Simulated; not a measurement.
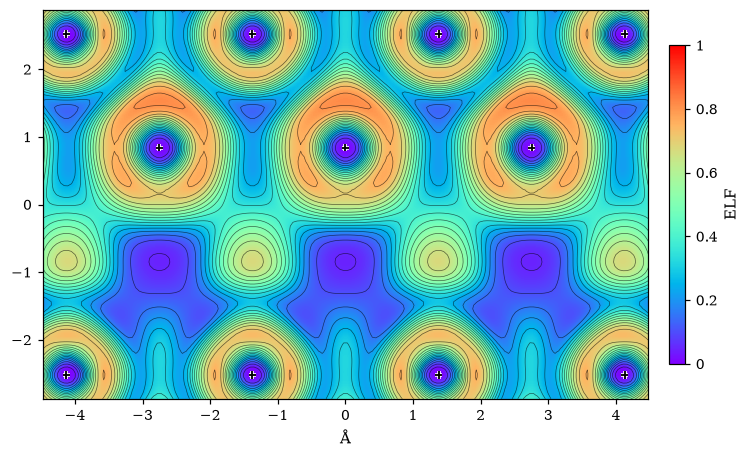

The ELF on a plane through atoms (crosses mark nuclei in the plane).

The calculation used DFT r2SCAN, scalar-relativistic, plane waves, PAW.

Candidates:
A. Ag, a = 4.05 Å, b = 4.05 Å, c = 4.05 Å, α = 90.00°, β = 90.00°, γ = 90.00°. Space group Fm-3m; a cell that goes back to a database of computed crystals (as listed there, or changed since), not necessarily the ambient phase; computed pressure about 5 GPa in this cell; computed without spin polarisation.
B. WC, a = 2.91 Å, b = 2.91 Å, c = 2.75 Å, α = 90.00°, β = 90.00°, γ = 120.00°. Space group P-6m2; a structure from a database of computed crystals, not necessarily the ambient phase; changed on purpose from its base cell (strain along c alone, the other axes held, atoms relaxed: -3.0 %); computed pressure about 15 GPa in this cell.
C. TiC, a = 4.33 Å, b = 4.33 Å, c = 4.33 Å, α = 90.00°, β = 90.00°, γ = 90.00°. Space group Fm-3m; a cell that goes back to a database of computed crystals (as listed there, or changed since), not necessarily the ambient phase; computed without spin polarisation.

**Which candidate gave the map?**

Candidate B: WC on the (110) plane of the conventional cell, which holds W and C. W–C (2.17 Å): the ELF peaks at about 0.80 in the valence shell of C, 0.7 Å from its nucleus, and is about 0.30 at the midpoint. W–W (2.75 Å): the ELF is about 0.30 at the midpoint.

Time and hardware: 3 timed runs behind this took 47 to 77 s of wall time each, on one thread of AMD EPYC 7R43 (Zen 3) or Intel Xeon at 2.5 GHz (Skylake/Cascade Lake). Launch command: `dft run input.yaml --threads 1 --pin off --max-ram 2560MiB --backend cpu --events-out ev --progress --plain --runs-dir out`. The hosts were shared with other jobs. The program was a development build.
